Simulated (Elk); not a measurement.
# Cu: 6 runs along one coordinate

System: Cu (P6₃/mmc, 2 atoms in the cell).
Method: Kohn-Sham DFT of a periodic cell, PBEsol, APW+lo converged, no spin polarisation (Elk 11.2.3 (patched build)).

The 6 runs differ only in the geometry, by an even scaling of the cell at fixed fractional positions. The structure derives from a Materials Project entry.

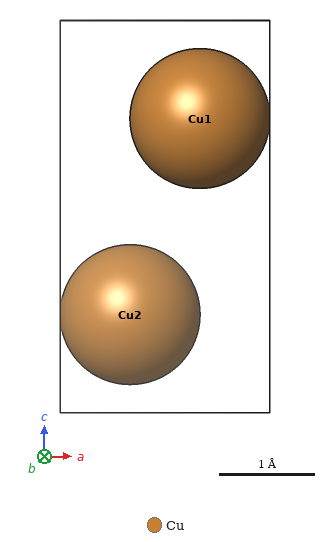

Figure 1. The structure of run 4 (spheres-only view of the cell of the calculation, along the b axis; atoms are numbered from 1 in the order of the input). An atom can appear more than once, as a periodic image.

### The input (elk.in) of run 4
```
tasks
  0

xctype
  22

rgkmax
  10.0

gmaxvr
  20.0

lmaxapw
  10

lmaxo
  10

nrmtscf
  1.5

nxlo
  2

lorbcnd
  .true.

nempty
  8

epspot
  1e-06

epsengy
  1e-05

maxscl
  120

stype
  3

swidth
  0.001837466

tforce
  .true.

sppath
  './'

avec
  4.82046317083 0.00000000000 0.00000000000
  -2.41023158541 4.17464356398 0.00000000000
  0.00000000000 0.00000000000 7.82310212535

atoms
  1
  'Cu.in'
  2
  0.6666666667 0.3333333333 0.7500000000   0.000 0.000 0.000
  0.3333333333 0.6666666667 0.2500000000   0.000 0.000 0.000

ngridk
  12 12 7
```

### Species file Cu.in of run 4
```
 'Cu'                                       : spsymb
 'copper'                                   : spname
  -29.0000                                  : spzn
   115837.2717                              : spmass
  0.371391E-06    2.2300    42.9740    500    : rminsp, rmt, rmaxsp, nrmt
  10                                        : nstsp
   1   0   1   2.00000  T                   : nsp, lsp, ksp, occsp, spcore
   2   0   1   2.00000  T
   2   1   1   2.00000  T
   2   1   2   4.00000  T
   3   0   1   2.00000  T
   3   1   1   2.00000  F
   3   1   2   4.00000  F
   3   2   2   4.00000  F
   3   2   3   6.00000  F
   4   0   1   1.00000  F
   1                                        : apword
    0.1500   0  F                           : apwe0, apwdm, apwve
   0                                        : nlx
   5                                        : nlorb
   0   2                                    : lorbl, lorbord
    0.1500   0  F                           : lorbe0, lorbdm, lorbve
    0.1500   1  F
   1   2                                    : lorbl, lorbord
    0.1500   0  F                           : lorbe0, lorbdm, lorbve
    0.1500   1  F
   2   2                                    : lorbl, lorbord
    0.1500   0  F                           : lorbe0, lorbdm, lorbve
    0.1500   1  F
   1   2                                    : lorbl, lorbord
    0.1500   0  F                           : lorbe0, lorbdm, lorbve
   -2.6152   0  T
   2   2                                    : lorbl, lorbord
    0.1500   0  F                           : lorbe0, lorbdm, lorbve
   -0.1918   0  T
```

Command:
```bash
OMP_NUM_THREADS=2 elk
```

Run 2 has the same physical settings and fractional positions; its lattice vectors (Å) are:
```
   2.499848    0.000000    0.000000
  -1.249924    2.164932    0.000000
   0.000000    0.000000    4.056989
```

### Results, with one run withheld

| run | volume per atom (Å³) | free energy per atom, from the lowest run given (meV) |
| --- | --- | --- |
| 1 | 10.749 | 16.44 |
| 2 | 10.978 | ? |
| 3 | 11.207 | 0.00 |
| 4 | 11.664 | 4.08 |
| 5 | 11.893 | 12.40 |
| 6 | 12.122 | 24.27 |

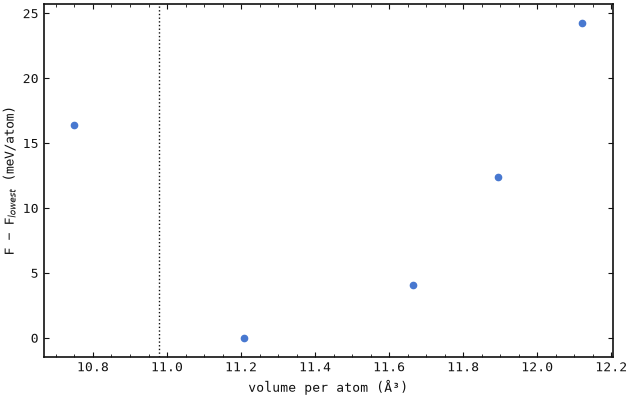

Figure 2. Free energy per atom of the runs given; the dotted line marks run 2.

Estimate the energy of run 2 from the others.

A cubic polynomial in V^(−2/3) (the Birch–Murnaghan form), fitted to the 5 runs given, misses them by under 0.01 meV per atom. With x = V^(−2/3) − 0.19617 Å⁻², it reads F = 0.70517 − 1371.5 x + 3.3024e+05 x² + 8.5951e+05 x³ (meV per atom). At run 2 it gives 5.33 meV per atom, and the run itself gives 5.33. The fit has its minimum at 11.330 Å³ per atom, where V d²F/dV² gives 166 GPa. Cell shape and fractional positions are held, so this is the stiffness under even scaling; the relaxed bulk modulus wasn't computed.

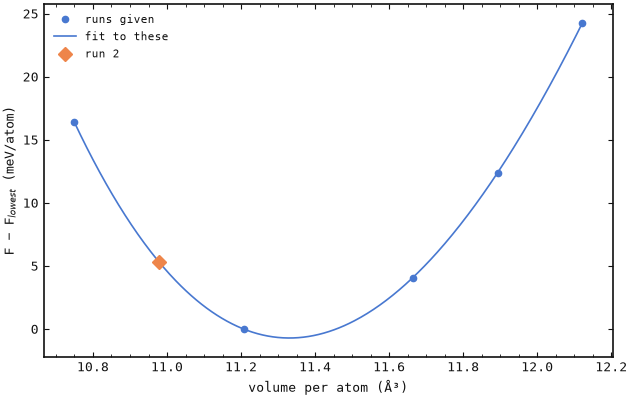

Figure 3. The fit and the withheld run.

### End of the output (run 2)
```
[...]

Charges :
 core                        :    24.00000000
 valence                     :    34.00000000
 interstitial                :    2.018286100
 muffin-tins (core leakage)
  species : 1 (Cu)
   atom 1                    :    27.99085695     (  0.4169712090E-03)
   atom 2                    :    27.99085695     (  0.4169712090E-03)
 total in muffin-tins        :    55.98171390
 total calculated charge     :    57.99916699
 total charge                :    58.00000000
 error                       :   0.8330087632E-03

┌──────────────────────────────┐
│ Self-consistent loop stopped │
└──────────────────────────────┘

Warning : core states of species 1 leak from the muffin-tin :   0.4169712090E-03

Wrote STATE.OUT

Warning : forces can be off the total's slope at a low rgkmax or by a GGA

Forces :
 species :    1 (Cu)
  atom :    1
   Hellmann-Feynman          :     0.00000000    0.00000000   -0.00000000
   IBS                       :    -0.00000000   -0.00000000    0.00000000
   total force               :     0.00000000   -0.00000000   -0.00000000
   total magnitude           :     0.00000000
  atom :    2
   Hellmann-Feynman          :    -0.00000000   -0.00000000    0.00000000
   IBS                       :     0.00000000    0.00000000   -0.00000000
   total force               :     0.00000000    0.00000000    0.00000000
   total magnitude           :     0.00000000
```

The program warns: core states of species 1 leak from the muffin-tin; forces can be off the total's slope: 2 to 8 per cent in diamond at rgkmax 7 and under, 4e-4 Ha/bohr in iron by PBE: check them with a larger rgkmax.

Time and hardware: 6 timed runs behind this (PBEsol equation of state; inputs of 2 atoms) took 92 s to 1.7 min of wall time each (median 96 s), on 2 threads of Arm Neoverse V2. The hosts were shared with other jobs.
